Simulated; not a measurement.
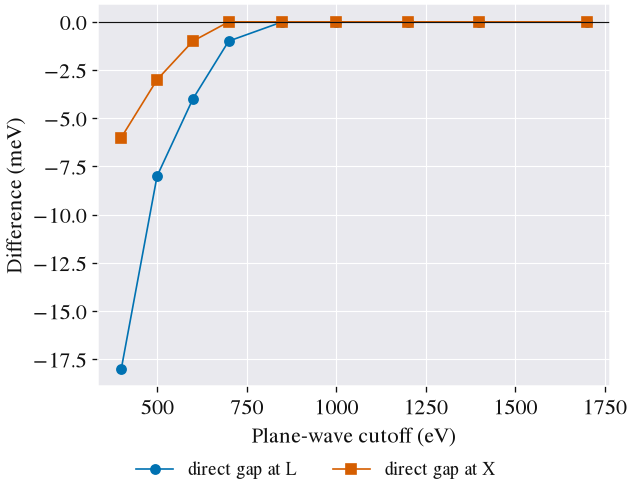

Gaps of rocksalt CsH, space group Fm-3m, 2 atoms in the primitive cell (cubic a = 6.376 Å) as the plane-wave cutoff is raised, all else fixed. The plot shows differences from the last run. Method: PBEsol, PseudoDojo standard (PBEsol files), no spin polarisation, no spin-orbit coupling, 6×6×6 k mesh, Fermi-Dirac smearing of 0.1 eV.

How well are these gaps converged with the plane-wave cutoff?

The direct gap at L starts −18 meV from the last run and stays within 10 meV of it from 500 eV on. The direct gap at X stays within 10 meV of the last run throughout.

| plane-wave cutoff | direct gap at L (eV) | direct gap at X (eV) |
| --- | --- | --- |
| 400 eV | 2.131 | 4.230 |
| 500 eV | 2.141 | 4.233 |
| 600 eV | 2.145 | 4.235 |
| 700 eV | 2.148 | 4.236 |
| 850 eV | 2.149 | 4.236 |
| 1000 eV | 2.149 | 4.236 |
| 1200 eV | 2.149 | 4.236 |
| 1400 eV | 2.149 | 4.236 |
| 1700 eV | 2.149 | 4.236 |

Spin-orbit coupling is left out, which matters for Cs. LDA, GGA and most meta-GGA functionals understate gaps.

Run times: 9 timed runs behind this took 1.9 to 7.4 s of wall time each (median 3.3 s), on one thread of Intel Xeon at 2.3 GHz. Launch command: `dft run input.yaml --threads 1 --pin off --max-ram 3584MiB --backend cpu --events-out ev --progress --plain --runs-dir out`. The hosts were shared, and the program was a development build.
